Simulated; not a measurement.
System: NiS.

The calculation's input:

```
crystal:
  lattice:
    - [3.425, 0.0, 0.0]
    - [-1.7125, 2.966137008, 0.0]
    - [0.0, 0.0, 5.34]
  atoms:
    - { symbol: Ni, position: [0.0, 0.0, 0.0], spin: 1.5 }
    - { symbol: Ni, position: [0.0, 0.0, 0.5], spin: -1.5 }
    - { symbol: S, position: [0.3333333333, 0.6666666667, 0.25] }
    - { symbol: S, position: [0.6666666667, 0.3333333333, 0.75] }
magnetization:
  spin_polarized: true
scf:
  occupations: { method: gaussian, width: 0.02 }
output:
  forces: true
  stress: true
  populations: true
  write_density: true
  write_potential: true
  elf: true
  volumetric_format: npy
hamiltonian:
  xc: pbesol
kpoints:
  mp_grid: { grid: [16, 16, 10] }
```

Command:

```sh
dft run input.yaml --threads 2 --pin off --max-ram 6144MiB --backend cpu --events-out ev --progress --plain --runs-dir out
```

Below, planes, directions and counts refer to the conventional cell (a = 3.43 Å, b = 3.43 Å, c = 5.34 Å, α = 90.00°, β = 90.00°, γ = 120.00°).

Space group P6₃/mmc; computed pressure about −9 GPa in this cell; the program warned that a starting moment wasn't kept; spin-polarised, but the moments vanished.

The calculation used DFT PBEsol, scalar-relativistic, plane waves, PAW.

Question: What will maps of the valence pseudo-density and electron localisation function show?

Answer: Ni–S (2.39 Å): ρ at the midpoint is about 0.46 e/Å³; the ELF peaks at about 0.85 in the valence shell of S, 0.8 Å from its nucleus, and is about 0.45 at the midpoint.

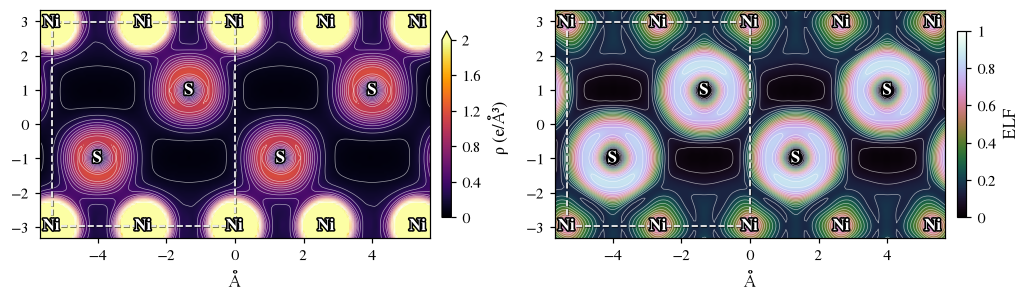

Computed valence pseudo-density and electron localisation function on the (110) plane of the conventional cell, in this order. 

The density is the valence pseudo-density of a PAW calculation; it isn't the true density close to the nuclei.

Time and hardware: the PBEsol single point behind this (4 atoms in its input) took 1.9 min (wall time) on 2 threads of Arm Neoverse V1, with a peak memory of 1.1 GiB. The host was shared, and the program was a development build.
